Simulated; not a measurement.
# Two runs on Ti

System: Ti (2 atoms in the cell).
Method of the first run: DFT r2SCAN, scalar-relativistic, plane waves, PAW, no spin polarisation.

The structure derives from an entry of the Crystallography Open Database. Text and figures count atoms from 1; the logs count them from 0 in places.

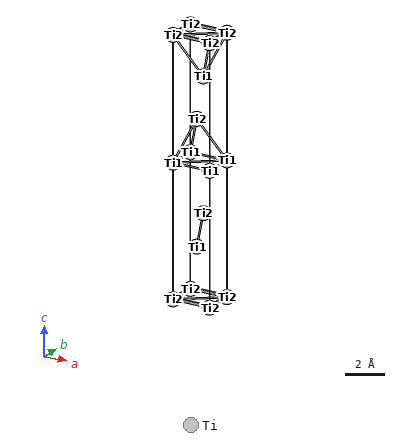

The structure as given in the input (ball-and-stick view of the cell 3 times as large as that of the calculation, set on its symmetry axes, seen slightly off an axis; atoms are numbered from 1 in the order of the input). An atom can appear more than once, as a periodic image.

## Input file, the first run
```yaml
crystal:
  lattice:
    - [0.0, -2.03, -2.03]
    - [-2.03, 0.0, -2.03]
    - [2.03, 2.03, -4.06]
  atoms:
    - { symbol: Ti, position: [0.5085338774, 0.5085338774, 0.4744031901] }
    - { symbol: Ti, position: [-0.0085338774, -0.0085338774, 0.0255968099] }
basis:
  ecutwfc: 500
kpoints:
  mp_grid: { grid: [18, 18, 20] }
hamiltonian:
  xc: r2scan
scf:
  occupations: { method: gaussian, width: 0.15 }
output:
  forces: true
  stress: true
  eigenvalues: true
```

Command:
```bash
dft run input.yaml --threads 2 --pin off --max-ram 5120MiB --backend cpu --events-out ev --progress --plain --runs-dir out
```

Hardware: 2 threads of Intel Xeon (Granite Rapids), 32 GiB of memory available, shared host.

## Output, shortened to warnings, some set-up lines, iterations and results (the first run)
```
Warning: the atoms were moved onto the symmetric positions of the space group found under crystal.symmetry.tolerance 1.0e-5 (fractional; no operation is sought that the atoms, as they stand in a round, miss by more than twice it, and no atom is moved by as much as it), and the run uses the moved positions. Before a round's move an operation carried an atom to 1.38e-5 Å from where it should land, …
Warning: crystal.symmetry: narrowed to the stabiliser of the k-point mesh — unitary ops 12 → 4; excluded 8 operations that carry a point of the 18×18×20 mesh (shift [0, 0, 0]) off the mesh (the run samples exactly the mesh kpoints.mp_grid names, as under crystal.symmetry.detect: false, and its converged state has the mesh's symmetry, not the crystal's; ε∞, the Born charges and the force constants …
Basis set: ecut = 500 eV, 845 PW (Γ), exchange–correlation on 96×96×160 points (64 copies of the dense FFT grid, shifted against one another)
Symmetry: 4 space group operations
k-points: 1721 of 6480
Initial density: superposition of atomic densities (neutral atoms: chi_scale 0, normalization atom), corrected by the library's trained network
[...]
SCF iter   1: F=—  HF=-5008.418804 eV  |F-HF|=—  |Δ(HF+E_count)|=         —  Δρ=1.59e-2  dr2=8.12e-2  dr2_τ=2.05e-2  ethr=1.77e-3  ⟨swp⟩=3.3  Hψ=116074  notcnv=0
SCF iter   2: F=—  HF=-5008.472294 eV  |F-HF|=—  |Δ(HF+E_count)|=   5.35e-2  Δρ=5.53e-3  dr2=1.07e-2  dr2_τ=7.40e-4  ethr=3.38e-4  ⟨swp⟩=2.6  Hψ=63708  notcnv=0  defer=46
SCF iter   3: F=—  HF=-5008.472815 eV  |F-HF|=—  |Δ(HF+E_count)|=   5.21e-4  Δρ=1.61e-3  dr2=7.30e-4  dr2_τ=1.11e-4  ethr=4.46e-5  ⟨swp⟩=3.0  Hψ=50331  notcnv=0  defer=46
SCF iter   4: F=—  HF=-5008.473426 eV  |F-HF|=—  |Δ(HF+E_count)|=   6.11e-4  Δρ=9.16e-4  dr2=8.37e-4  dr2_τ=1.78e-5  ethr=3.04e-6  ⟨swp⟩=2.0  Hψ=42296  notcnv=0  defer=46
SCF iter   5: F=—  HF=-5008.473296 eV  |F-HF|=—  |Δ(HF+E_count)|=   1.30e-4  Δρ=2.53e-4  dr2=6.61e-6  dr2_τ=1.93e-6  ethr=3.04e-6  ⟨swp⟩=2.2  Hψ=36715  notcnv=0  defer=46
SCF iter   6: F=—  HF=-5008.473317 eV  |F-HF|=—  |Δ(HF+E_count)|=   2.14e-5  Δρ=3.46e-5  dr2=3.97e-7  dr2_τ=3.82e-8  ethr=2.75e-8  ⟨swp⟩=2.0  Hψ=48752  notcnv=0  defer=46
SCF iter   7: F=-5008.473317 eV  HF=-5008.473317 eV  |F-HF|=6.50e-9  |Δ(HF+E_count)|=   1.15e-8  Δρ=8.25e-6  dr2=1.50e-8  dr2_τ=5.90e-10  ethr=4.17e-10  ⟨swp⟩=5.1  Hψ=111099  …
SCF 1 converged in 7 iterations: F = -5008.473317 eV  dr2 = 1.50e-8
SCF converged after 7 iterations
Free energy (F): -5008.473317 eV
Harris-Foulkes:  -5008.473317 eV  (|F-HF|=6.50e-9)
Internal energy: -5008.439208 eV  (E = F + TS)
E sigma→0 (E₀):  -5008.456262 eV
Entropy (-TS):   -0.034109 eV (-17.054 meV/atom)
Fermi energy:    13.895759 eV
--- Per-component energies (eV) ---
  E_band       = -325.843734
  E_kinetic    = 548.112314
  E_local      = -1619.127032  (includes V_loc(G=0)·N_el)
  E_nonlocal   = 15.109098
  E_hartree    = 669.807954
  E_xc         = -186.460080
  E_vxc        = -266.687732  (∫ρ·V_xc dr)
  E_paw        = -2114.085663  (= ΣΔE_a)
  E_vpaw       = -361.267294  (= ΣTr[D̂ρ^β])
  E_aug_tail   = 0.000163  (compensation charges beyond the density's cutoff)
  E_vtau       = 18.397977  (kinetic-family band-sum trace: ∫τ·v_τ [+ j·A + Jᵃ·Aᵃ] dr)
  E_ewald      = -2321.289048
  E_core_change = -0.506914  (= ΣΔE_core)
  E_smearing   = -0.034109  (= −TS)
  E_closure    = -0.000000  (closes the sum)
  Σ components = -5008.473317   (vs F -5008.473317, Δ=0.00e0)
--- Forces (eV/Å), atoms counted from 1 ---
  atom   1  Ti     0.72075010     0.72075010    -0.72075692
  atom   2  Ti    -0.72075010    -0.72075010     0.72075692
  max |Σ_I F_I| component: 1.11e-16 eV/Å
--- Stress (GPa, compression-positive) ---
        7.103605       0.804639      -0.804634
        0.804639       7.103605      -0.804634
       -0.804634      -0.804634       7.103608
  P = ⅓ Tr σ = 7.1036 GPa (71.036 kbar)
```

The input of the second run differs as follows (lines with − go, lines with + come):
```diff
-    - { symbol: Ti, position: [0.5085338774, 0.5085338774, 0.4744031901] }
-    - { symbol: Ti, position: [-0.0085338774, -0.0085338774, 0.0255968099] }
+    - { symbol: Ti, position: [0.4978665307, 0.4978665307, 0.5063992025] }
+    - { symbol: Ti, position: [0.0021334693, 0.0021334693, -0.0063992025] }
```

How does the second run compare with the first run?

With the same functional and potentials, the second run lies 59.6 meV per atom lower. The pressure goes from 7.10 to 4.58 GPa. The largest force goes from 1.248 to 0.190 eV/Å. The number of SCF iterations is the same.

## Output, shortened to warnings, some set-up lines, iterations and results (the second run)
```
Warning: the atoms were moved onto the symmetric positions of the space group found under crystal.symmetry.tolerance 1.0e-5 (fractional; no operation is sought that the atoms, as they stand in a round, miss by more than twice it, and no atom is moved by as much as it), and the run uses the moved positions. Before a round's move an operation carried an atom to 3.46e-6 Å from where it should land, …
Warning: crystal.symmetry: narrowed to the stabiliser of the k-point mesh — unitary ops 12 → 4; excluded 8 operations that carry a point of the 18×18×20 mesh (shift [0, 0, 0]) off the mesh (the run samples exactly the mesh kpoints.mp_grid names, as under crystal.symmetry.detect: false, and its converged state has the mesh's symmetry, not the crystal's; ε∞, the Born charges and the force constants …
Basis set: ecut = 500 eV, 845 PW (Γ), exchange–correlation on 96×96×160 points (64 copies of the dense FFT grid, shifted against one another)
Symmetry: 4 space group operations
k-points: 1721 of 6480
Initial density: superposition of atomic densities (neutral atoms: chi_scale 0, normalization atom), corrected by the library's trained network
[...]
SCF iter   1: F=—  HF=-5008.544705 eV  |F-HF|=—  |Δ(HF+E_count)|=         —  Δρ=1.51e-2  dr2=6.96e-2  dr2_τ=1.83e-2  ethr=1.77e-3  ⟨swp⟩=3.3  Hψ=116071  notcnv=0
SCF iter   2: F=—  HF=-5008.591666 eV  |F-HF|=—  |Δ(HF+E_count)|=   4.70e-2  Δρ=4.88e-3  dr2=7.72e-3  dr2_τ=6.86e-4  ethr=2.90e-4  ⟨swp⟩=2.2  Hψ=61073  notcnv=0  defer=20
SCF iter   3: F=—  HF=-5008.591926 eV  |F-HF|=—  |Δ(HF+E_count)|=   2.60e-4  Δρ=1.35e-3  dr2=2.72e-4  dr2_τ=9.48e-5  ethr=3.22e-5  ⟨swp⟩=2.8  Hψ=49325  notcnv=0  defer=20
SCF iter   4: F=—  HF=-5008.592444 eV  |F-HF|=—  |Δ(HF+E_count)|=   5.18e-4  Δρ=5.06e-4  dr2=2.06e-4  dr2_τ=4.98e-6  ethr=1.14e-6  ⟨swp⟩=2.0  Hψ=45058  notcnv=0  defer=20
SCF iter   5: F=—  HF=-5008.592423 eV  |F-HF|=—  |Δ(HF+E_count)|=   2.05e-5  Δρ=2.20e-4  dr2=6.24e-6  dr2_τ=1.62e-6  ethr=8.56e-7  ⟨swp⟩=2.1  Hψ=35975  notcnv=0  defer=20
SCF iter   6: F=—  HF=-5008.592439 eV  |F-HF|=—  |Δ(HF+E_count)|=   1.52e-5  Δρ=2.20e-5  dr2=1.54e-7  dr2_τ=3.61e-8  ethr=2.60e-8  ⟨swp⟩=2.1  Hψ=47190  notcnv=0  defer=20
SCF iter   7: F=-5008.592439 eV  HF=-5008.592439 eV  |F-HF|=1.18e-9  |Δ(HF+E_count)|=   1.22e-8  Δρ=4.59e-6  dr2=5.48e-9  dr2_τ=4.12e-10  ethr=4.17e-10  ⟨swp⟩=4.7  Hψ=107498  …
SCF 1 converged in 7 iterations: F = -5008.592439 eV  dr2 = 5.48e-9
SCF converged after 7 iterations
Free energy (F): -5008.592439 eV
Harris-Foulkes:  -5008.592439 eV  (|F-HF|=1.18e-9)
Internal energy: -5008.558728 eV  (E = F + TS)
E sigma→0 (E₀):  -5008.575584 eV
Entropy (-TS):   -0.033710 eV (-16.855 meV/atom)
Fermi energy:    13.856098 eV
--- Per-component energies (eV) ---
  E_band       = -325.591277
  E_kinetic    = 547.103816
  E_local      = -1580.505496  (includes V_loc(G=0)·N_el)
  E_nonlocal   = 14.875737
  E_hartree    = 650.862688
  E_xc         = -186.229777
  E_vxc        = -266.326942  (∫ρ·V_xc dr)
  E_paw        = -2113.822583  (= ΣΔE_a)
  E_vpaw       = -360.833976  (= ΣTr[D̂ρ^β])
  E_aug_tail   = 0.000156  (compensation charges beyond the density's cutoff)
  E_vtau       = 18.366386  (kinetic-family band-sum trace: ∫τ·v_τ [+ j·A + Jᵃ·Aᵃ] dr)
  E_ewald      = -2340.336354
  E_core_change = -0.506914  (= ΣΔE_core)
  E_smearing   = -0.033710  (= −TS)
  E_closure    = 0.000000  (closes the sum)
  Σ components = -5008.592439   (vs F -5008.592439, Δ=0.00e0)
--- Forces (eV/Å), atoms counted from 1 ---
  atom   1  Ti    -0.10944286    -0.10944286     0.10944035
  atom   2  Ti     0.10944286     0.10944286    -0.10944035
  max |Σ_I F_I| component: 1.39e-17 eV/Å
--- Stress (GPa, compression-positive) ---
        4.580708       0.043200      -0.043173
        0.043200       4.580708      -0.043173
       -0.043173      -0.043173       4.580765
  P = ⅓ Tr σ = 4.5807 GPa (45.807 kbar)
```

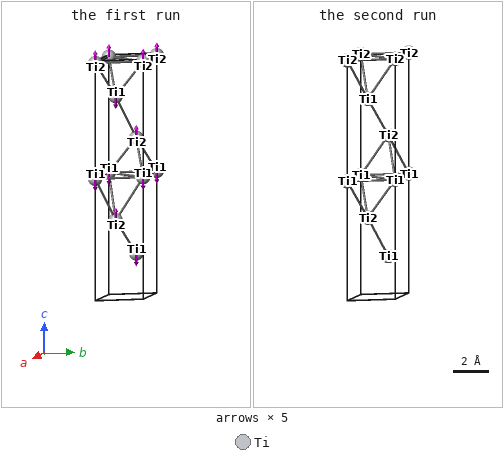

The two input geometries at one scale (ball-and-stick view of the cell 3 times as large as that of the calculation, set on its symmetry axes, seen slightly off an axis). The pink arrows on the first give the shifts of the atoms relative to the cell, with their mean removed, magnified 5 times. The largest moves, 0.15 Å, are those of Ti1 and Ti2. (The mean shift of all atoms is removed.) The cell stays as it was. Among the contacts that change: Ti1–Ti2 3.070 → 2.822 Å.

## The two runs side by side

| quantity | the first run | the second run |
| --- | --- | --- |
| outcome | converged | converged |
| free energy per atom (eV) | −2504.2367 | −2504.2962 |
| energy per atom, smearing taken to zero (eV) | −2504.2281 | −2504.2878 |
| gap on the mesh (eV) | 0.00 | 0.00 |
| pressure (GPa) | 7.10 | 4.58 |
| largest force (eV/Å) | 1.248 | 0.190 |
| SCF iterations | 7 | 7 |
| irreducible k-points | 1721 | 1721 |
| plane waves at Γ | 845 | 845 |
| wall time (shared host) | 24 s | 23 s |

For both runs: Warnings: the structure was made exactly symmetric; the k-point mesh lowers the symmetry that the run can use. For the first run: The cell is under a pressure of 7.1 GPa at this level, so it is not at its volume of zero pressure.
